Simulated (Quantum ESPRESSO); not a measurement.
Single-point calculation, with input and output: C (part 2 of 2)

Continued. System: C (8 atoms in the cell). Method: Kohn-Sham DFT of a periodic cell, LDA, GBRV 1.5 LDA, no spin polarisation (Quantum ESPRESSO 7.5); cutoff 612.26 eV, 12×12×4 k-mesh, fermi-dirac of 0.05 eV. The structure derives from an entry of the Crystallography Open Database. The volume is scaled by 0.94.

Geometry of the input (Å; fractional positions):
```
2.4706  0.0000  0.0000
-1.2353  2.1396  0.0000
0.0000  0.0000  8.0689
C  0.6667  0.3333  0.8438
C  0.3333  0.6667  0.3438
C  0.6667  0.3333  0.6562
C  0.3333  0.6667  0.1562
C  0.0000  0.0000  0.9062
C  0.0000  0.0000  0.4062
C  0.0000  0.0000  0.5938
C  0.0000  0.0000  0.0938
```

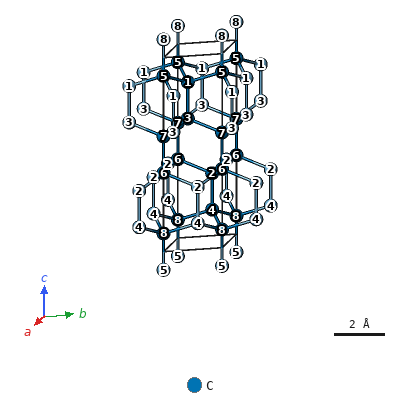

Figure 1. The structure as given in the input (ball-and-stick view of the cell of the calculation, seen slightly off an axis; neighbours outside the cell are drawn fainter; atoms are numbered from 1 in the order of the input).

The program's output, continued
```
          k = 0.0000 0.3849 0.0000 (  1468 PWs)   bands (ev):

    -5.1358  -3.4401  -3.3631   0.7361   2.2773   3.4960   4.6845   4.8657
     7.7951   8.1973   8.2652   9.0676   9.6706   9.7031  11.0012  11.8860
    19.0538  20.3944  20.6378  22.1159  22.6051  22.7664  23.5013  25.8408

          k = 0.0000 0.3849 0.0765 (  1456 PWs)   bands (ev):

    -5.0261  -4.1549  -2.4508  -0.1013   2.8811   3.7779   4.2285   5.6339
     6.9070   7.6368   8.2970   9.0646   9.9305  10.4023  11.0454  11.6700
    19.1066  19.8737  21.1388  22.1249  22.7658  22.9555  23.7447  24.8770

          k = 0.0000 0.3849-0.1531 (  1464 PWs)   bands (ev):

    -4.6980  -4.6980  -1.3277  -1.3277   3.4121   3.4121   5.3376   5.3376
     6.6942   6.6942   8.5912   8.5912  10.7633  10.7633  11.1141  11.1141
    19.3708  19.3708  21.7481  21.7481  23.1586  23.1586  23.8961  23.8961

          k = 0.0000 0.4811 0.0000 (  1458 PWs)   bands (ev):

    -3.6269  -2.0398  -1.8894   0.7605   1.7303   2.1094   2.7991   4.5428
     5.7572   7.6234   7.7143   9.2073   9.2317   9.4535  10.4995  11.4377
    18.9229  20.3717  20.4325  20.7548  22.2831  22.8280  23.1942  25.8004

          k = 0.0000 0.4811 0.0765 (  1466 PWs)   bands (ev):

    -3.5206  -2.6827  -1.0823   0.7099   1.1722   2.0522   3.0614   5.0247
     5.4774   7.6331   7.8150   8.5908   9.3892   9.9419  10.4234  11.2202
    19.0197  19.7894  21.0043  21.1973  22.4930  22.9083  23.2074  24.8897

          k = 0.0000 0.4811-0.1531 (  1466 PWs)   bands (ev):

    -3.2036  -3.2036  -0.1080  -0.1080   1.4063   1.4063   4.0675   4.0675
     6.7007   6.7007   8.1124   8.1124   9.9341   9.9341  10.6603  10.6603
    19.3169  19.3169  21.7019  21.7019  22.3397  22.3397  24.2374  24.2374

          k = 0.0000-0.5774 0.0000 (  1472 PWs)   bands (ev):

    -2.2361  -1.6191  -0.6450   0.2920   0.3340   0.7235   3.7086   4.1062
     5.3554   6.8077   7.5492   9.0480   9.0703   9.6119  10.4497  11.2833
    18.9539  20.1979  20.3558  20.5057  21.7170  22.8752  23.2674  25.6724

          k = 0.0000-0.5774 0.0765 (  1474 PWs)   bands (ev):

    -2.1509  -1.6843  -0.7972  -0.2082   0.8047   1.4539   2.9368   3.5402
     6.1621   7.2379   7.6503   8.4286   9.3519   9.7837  10.1092  11.0654
    19.0429  19.7818  20.6694  21.2332  21.8851  22.9855  23.2641  24.9067

          k = 0.0000-0.5774-0.1531 (  1468 PWs)   bands (ev):

    -1.9219  -1.9219  -0.6726  -0.6726   1.7816   1.7816   2.5042   2.5042
     7.2161   7.2161   7.9485   7.9485   9.4069   9.4069  10.5041  10.5041
    19.3182  19.3182  21.5953  21.5953  22.1858  22.1858  24.3235  24.3241

          k = 0.0833 0.1443 0.0000 (  1461 PWs)   bands (ev):

    -7.4026  -5.6488  -5.5941  -1.2324   0.6515   7.6195   7.7026   9.0566
     9.6993  10.5699  10.6152  11.1299  11.2922  12.7362  13.3970  13.4162
    20.2204  20.3567  20.9678  21.7295  22.4980  22.6612  23.3151  23.5478

          k = 0.0833 0.1443 0.0765 (  1451 PWs)   bands (ev):

    -7.2904  -6.3971  -4.6360  -2.1501   1.7459   5.5887   9.1425   9.5582
     9.7167  10.2129  10.6379  11.2676  11.8461  12.4128  13.0679  13.2108
    20.2775  20.4165  21.2919  21.3711  22.3354  22.5348  23.5127  23.6223

          k = 0.0833 0.1443-0.1531 (  1454 PWs)   bands (ev):

    -6.9545  -6.9545  -3.4589  -3.4589   3.5758   3.5758   9.3841   9.3841
    10.2176  10.2176  11.4172  11.4172  11.9814  11.9814  12.7654  12.7654
    20.5051  20.5051  21.1950  21.1950  22.3670  22.3670  23.6275  23.6275

          k = 0.0833 0.2406 0.0000 (  1457 PWs)   bands (ev):

    -6.6982  -4.9588  -4.8999  -0.6158   1.2926   6.9469   7.6226   7.6298
     8.4033   9.0275   9.1350  10.0447  10.0898  11.2299  12.4784  12.5986
    20.0476  21.3281  21.3692  21.7182  22.5384  23.8690  23.9543  24.4456

          k = 0.0833 0.2406 0.0765 (  1458 PWs)   bands (ev):

    -6.5866  -5.6991  -3.9529  -1.5038   2.3406   5.9431   7.0899   7.8426
     8.5379   9.3048   9.4919  10.1318  10.6112  11.0589  12.2524  12.4965
    20.1084  20.8258  21.5680  22.1499  22.4358  23.1899  24.0414  24.5141

          k = 0.0833 0.2406-0.1531 (  1458 PWs)   bands (ev):

    -6.2528  -6.2528  -2.7898  -2.7898   4.0892   4.0892   7.3750   7.3750
     8.9570   8.9570  10.0564  10.0564  11.1935  11.1935  12.0660  12.0660
    20.3476  20.3476  22.0246  22.0246  22.6266  22.6266  24.1514  24.1515

          k = 0.0833 0.3368 0.0000 (  1458 PWs)   bands (ev):

    -5.6524  -3.9391  -3.8707   0.2946   2.1239   4.5970   5.8704   5.8850
     7.9327   8.3387   8.5789   8.9133   9.2846   9.7586  11.5246  11.6698
    19.7489  21.1578  21.4107  22.1118  22.8920  23.5022  24.1367  25.3135

          k = 0.0833 0.3368 0.0765 (  1463 PWs)   bands (ev):

    -5.5420  -4.6645  -2.9441  -0.5558   3.0544   4.7249   5.1983   6.5879
     7.0189   8.0688   8.2658   9.0043   9.7421  10.3709  11.3528  11.6894
    19.8293  20.6472  21.8223  22.3323  22.6664  23.6560  23.9559  24.9029

          k = 0.0833 0.3368-0.1531 (  1468 PWs)   bands (ev):

    -5.2117  -5.2117  -1.8051  -1.8051   4.3160   4.3160   5.4883   5.4883
     7.5057   7.5057   8.4692   8.4692  10.5028  10.5028  11.4527  11.4527
    20.1133  20.1133  22.2711  22.2711  23.0563  23.0563  24.0204  24.0204

          k = 0.0833 0.4330 0.0000 (  1460 PWs)   bands (ev):

    -4.2868  -2.6291  -2.5314   1.4365   1.7958   3.0272   3.6724   4.3670
     6.7566   7.2028   7.9908   8.6820   8.8725   9.5070  10.6009  11.0791
    19.6066  21.0182  21.1544  21.5714  22.5846  22.8575  23.7981  25.8281

          k = 0.0833 0.4330 0.0765 (  1469 PWs)   bands (ev):

    -4.1785  -3.3204  -1.6514   0.6000   2.0606   2.9063   3.9665   5.1153
     6.1601   7.3199   7.6658   8.1932   9.1195  10.0594  10.4710  11.0449
    19.7350  20.5435  21.5495  21.9157  22.2980  23.3352  23.8126  25.0478

          k = 0.0833 0.4330-0.1531 (  1480 PWs)   bands (ev):

    -3.8549  -3.8549  -0.5660  -0.5660   2.4146   2.4146   5.0174   5.0174
     6.4666   6.4666   7.6666   7.6666   9.8506   9.8506  10.7643  10.7643
    20.0704  20.0704  22.0263  22.0263  22.7054  22.7054  24.1314  24.1314

          k = 0.0833 0.5292 0.0000 (  1472 PWs)   bands (ev):

    -2.6881  -1.3920  -0.9989   0.1546   1.2483   1.3275   3.2024   4.8807
     5.1546   6.8324   7.1143   8.3608   8.5725   9.7438  10.3192  10.7671
    19.7636  20.4910  21.1799  21.1969  22.0354  22.2077  23.9039  26.2272

          k = 0.0833 0.5292 0.0765 (  1471 PWs)   bands (ev):

    -2.5877  -1.8268  -0.5930   0.2749   0.7679   2.1352   2.5451   4.2519
     5.9548   6.9909   7.3901   7.9046   8.9200   9.6973   9.9801  10.6838
    19.8948  20.6225  20.8316  21.5444  21.9509  23.2388  23.6069  25.1242

          k = 0.0833 0.5292-0.1531 (  1470 PWs)   bands (ev):

    -2.2920  -2.2920  -0.1258  -0.1258   1.4378   1.4378   3.2133   3.2133
     7.0054   7.0054   7.4518   7.4518   9.2604   9.2604  10.2389  10.2389
    20.1910  20.1910  21.3956  21.3956  22.7448  22.7448  24.3924  24.3924

          k = 0.1667 0.2887 0.0000 (  1469 PWs)   bands (ev):

    -5.8256  -4.1070  -4.0411   0.1452   2.0176   5.6278   6.0600   6.6441
     7.8624   8.2627   8.2814   8.5171   8.9988  10.2007  11.0639  11.7921
    20.2698  22.0378  22.3929  22.5444  22.8491  23.8132  24.6232  24.7318

          k = 0.1667 0.2887 0.0765 (  1468 PWs)   bands (ev):

    -5.7150  -4.8356  -3.1102  -0.7104   2.9897   5.6606   5.7449   6.6784
     7.3168   7.6369   8.2237   8.9815   9.8324   9.9408  11.0775  11.8516
    20.6010  21.6245  22.0413  22.4569  23.0786  23.4170  24.7082  25.1409

          k = 0.1667 0.2887-0.1531 (  1468 PWs)   bands (ev):

    -5.3840  -5.3840  -1.9666  -1.9666   4.5104   4.5104   6.1371   6.1371
     7.1739   7.1739   8.9390   8.9390   9.8043   9.8043  11.6010  11.6010
    21.2509  21.2509  21.8419  21.8419  23.2787  23.2787  24.8986  24.8986

          k = 0.1667 0.3849 0.0000 (  1473 PWs)   bands (ev):

    -4.6233  -2.9433  -2.8607   1.1798   2.5086   3.8982   4.7340   4.8644
     6.3612   6.9272   7.2291   8.5850   8.6919   9.3921  10.1226  10.7220
    20.0484  22.2235  22.3481  23.3254  23.3473  23.4145  24.7029  25.3105

          k = 0.1667 0.3849 0.0765 (  1472 PWs)   bands (ev):

    -4.5143  -3.6493  -1.9607   0.3528   3.0539   3.9708   4.6026   5.4157
     6.2545   6.6758   7.6225   7.7810   8.3061   9.4965  10.4603  10.9629
    20.4304  21.6593  22.2524  22.8510  23.2628  23.8191  24.8496  25.4271

          k = 0.1667 0.3849-0.1531 (  1474 PWs)   bands (ev):

    -4.1884  -4.1884  -0.8524  -0.8524   3.5619   3.5619   5.4988   5.4988
     6.2741   6.2741   7.3066   7.3066   8.8399   8.8399  10.9976  10.9976
    21.1485  21.1485  22.1688  22.1688  23.5484  23.5484  25.0822  25.0822

          k = 0.1667 0.4811 0.0000 (  1472 PWs)   bands (ev):

    -3.1315  -1.5634  -1.4096   1.0938   2.1766   2.3875   3.1330   4.9157
     5.5060   5.7081   6.6168   7.3159   8.4065   9.5076   9.8409   9.9693
    20.0985  21.7015  22.0817  22.5110  23.1544  23.3760  25.0386  25.3292

          k = 0.1667 0.4811 0.0765 (  1475 PWs)   bands (ev):

    -3.0261  -2.1962  -0.6187   1.0449   1.6196   2.3834   3.3383   5.0648
     5.6115   5.7520   6.6624   7.4213   8.1797   9.0718   9.8005  10.3455
    20.3483  21.0714  22.3636  22.7271  22.8638  24.0599  24.8471  24.9824

          k = 0.1667 0.4811-0.1531 (  1480 PWs)   bands (ev):

    -2.7119  -2.7119   0.3241   0.3241   1.7792   1.7792   4.2033   4.2033
     6.0284   6.0284   7.0416   7.0416   8.3092   8.3092  10.2445  10.2445
    20.6904  20.6904  22.4590  22.4590  23.5107  23.5107  25.3040  25.3040

          k = 0.1667 0.5774 0.0000 (  1487 PWs)   bands (ev):

    -1.7592  -1.1559  -0.2113   0.6162   0.7622   1.2119   4.1085   4.2528
     5.1211   6.0070   6.0450   6.9326   7.8964   9.3845   9.8486   9.9417
    20.4519  20.9559  22.1013  22.3303  22.9621  23.1044  25.1754  25.4586

          k = 0.1667 0.5774 0.0765 (  1480 PWs)   bands (ev):

    -1.6744  -1.2157  -0.3652   0.1754   1.2645   1.8222   3.3576   3.7211
     5.3314   6.1436   6.7030   6.9241   8.2448   8.7995   9.7224   9.9954
    20.5511  20.5730  22.2160  22.7451  23.1312  23.3933  25.0080  25.0497

          k = 0.1667 0.5774-0.1531 (  1472 PWs)   bands (ev):

    -1.4473  -1.4473  -0.2559  -0.2559   2.2265   2.2265   2.7792   2.7792
     5.7034   5.7034   7.5690   7.5690   8.0842   8.0842   9.7894   9.7894
    20.4926  20.4926  22.4352  22.4352  23.8360  23.8360  25.1384  25.1384

          k = 0.2500 0.4330 0.0000 (  1479 PWs)   bands (ev):

    -3.2880  -1.6776  -1.5592   1.8743   2.2810   2.9898   3.7875   4.6090
     5.0729   5.3525   5.7086   7.7017   8.4282   8.7809   9.6519   9.8287
    19.9081  21.9687  22.4393  23.7315  24.1552  24.9747  25.1814  25.6848

          k = 0.2500 0.4330 0.0765 (  1480 PWs)   bands (ev):

    -3.1816  -2.3408  -0.7199   1.3423   2.3164   2.8345   3.8614   4.7078
     5.2525   5.4201   6.5000   7.2289   7.7141   8.4688   9.9973  10.1686
    20.1015  21.2821  22.2833  24.0917  24.5273  25.0685  25.4838  25.9280

          k = 0.2500 0.4330-0.1531 (  1482 PWs)   bands (ev):

    -2.8640  -2.8640   0.3083   0.3083   2.5361   2.5361   4.1691   4.1691
     6.0529   6.0529   6.6687   6.6687   7.5887   7.5887  10.3417  10.3417
    20.4930  20.4930  23.0080  23.0080  25.0474  25.0474  26.0711  26.0711

          k = 0.2500 0.5292 0.0000 (  1497 PWs)   bands (ev):

    -1.7374  -0.4788  -0.1152   0.6345   1.7089   2.2156   3.4959   3.9320
     4.5702   4.6396   6.1845   6.4324   7.8445   8.2524   9.0950  10.0398
    20.1938  20.9904  22.5359  23.2375  23.9141  25.1902  26.1365  26.4328

          k = 0.2500 0.5292 0.0765 (  1488 PWs)   bands (ev):

    -1.6392  -0.8977   0.2232   0.7197   1.6295   2.5593   2.9930   3.9201
     4.2455   5.0991   5.9906   6.9383   7.2771   8.5272   9.3154   9.8410
    19.9332  20.4496  22.9351  23.9501  24.7021  25.2810  25.8396  26.2578

          k = 0.2500 0.5292-0.1531 (  1478 PWs)   bands (ev):

    -1.3503  -1.3503   0.5496   0.5496   2.1550   2.1550   3.1803   3.1803
     4.8572   4.8572   6.3231   6.3231   8.0629   8.0629   9.6088   9.6088
    19.8713  19.8713  24.0806  24.0806  25.1069  25.1069  26.1236  26.1236

          k = 0.3333 0.5774 0.0000 (  1491 PWs)   bands (ev):

    -0.5281  -0.0199  -0.0199   0.6907   1.6060   2.5708   2.5708   3.4514
     3.4514   4.9339   6.5219   6.5219   6.8046   8.3385   8.3385  10.1277
    20.5137  20.5137  22.7924  23.1837  23.1837  27.3099  27.4012  27.4174

          k = 0.3333 0.5774 0.0765 (  1488 PWs)   bands (ev):

    -0.4290  -0.0057  -0.0057   0.3195   2.1578   2.3298   2.3298   3.9287
     3.9287   4.2334   5.9795   5.9795   7.5589   8.6885   8.6885   9.7389
    19.9328  19.9328  23.3287  24.2534  24.2534  26.4433  27.3231  27.3875

          k = 0.3333 0.5774-0.1531 (  1488 PWs)   bands (ev):

    -0.1367  -0.1367   0.0091   0.0091   2.1704   2.1704   3.1412   3.1412
     4.5595   4.5595   5.2824   5.2824   8.7582   8.7582   8.9595   8.9595
    19.5139  19.5139  24.7199  24.7199  25.8379  25.8379  26.5170  26.5170

     the Fermi energy is    16.5575 ev

!    total energy              =     -92.21706371 Ry
     estimated scf accuracy    <          1.6E-09 Ry
     smearing contrib. (-TS)   =       0.00000000 Ry
     internal energy E=F+TS    =     -92.21706371 Ry

     The total energy is F=E-TS. E is the sum of the following terms:
     one-electron contribution =      34.43814669 Ry
     hartree contribution      =       7.49489355 Ry
     xc contribution           =     -29.79717748 Ry
     ewald contribution        =    -104.35292646 Ry

     convergence has been achieved in   8 iterations

     Forces acting on atoms (cartesian axes, Ry/au):

     atom    1 type  1   force =    -0.00000000   -0.00000000    0.01402772
     atom    2 type  1   force =    -0.00000000    0.00000000    0.01402772
     atom    3 type  1   force =     0.00000000   -0.00000000   -0.01402772
     atom    4 type  1   force =     0.00000000    0.00000000   -0.01402772
     atom    5 type  1   force =     0.00000000    0.00000000    0.01451931
     atom    6 type  1   force =     0.00000000   -0.00000000    0.01451931
     atom    7 type  1   force =     0.00000000    0.00000000   -0.01451931
     atom    8 type  1   force =     0.00000000   -0.00000000   -0.01451931

     Total force =     0.040378     Total SCF correction =     0.000088

     Computing stress (Cartesian axis) and pressure

          total   stress  (Ry/bohr**3)                   (kbar)     P=      166.97
   0.00080310  -0.00000000   0.00000000          118.14       -0.00        0.00
   0.00000000   0.00080310   0.00000000            0.00      118.14        0.00
   0.00000000   0.00000000   0.00179884            0.00        0.00      264.62

=------------------------------------------------------------------------------=
   JOB DONE.
=------------------------------------------------------------------------------=
```

Key numbers

- outcome: converged
- space group (tolerance 0.01 Å): P6₃/mmc (194)
- electrons treated: 32
- free energy: −1254.6771 eV
- Fermi energy: 16.558 eV
- gap on the k-point mesh: 4.55 eV
- pressure: 16.70 GPa
- largest force (length of the vector): 0.373 eV/Å
- hardware: 2 threads of Arm Neoverse V2, 24 GiB of memory available, shared host
- wall time: 9.8 s (CPU time 19 s)
- peak memory: 0.16 GiB
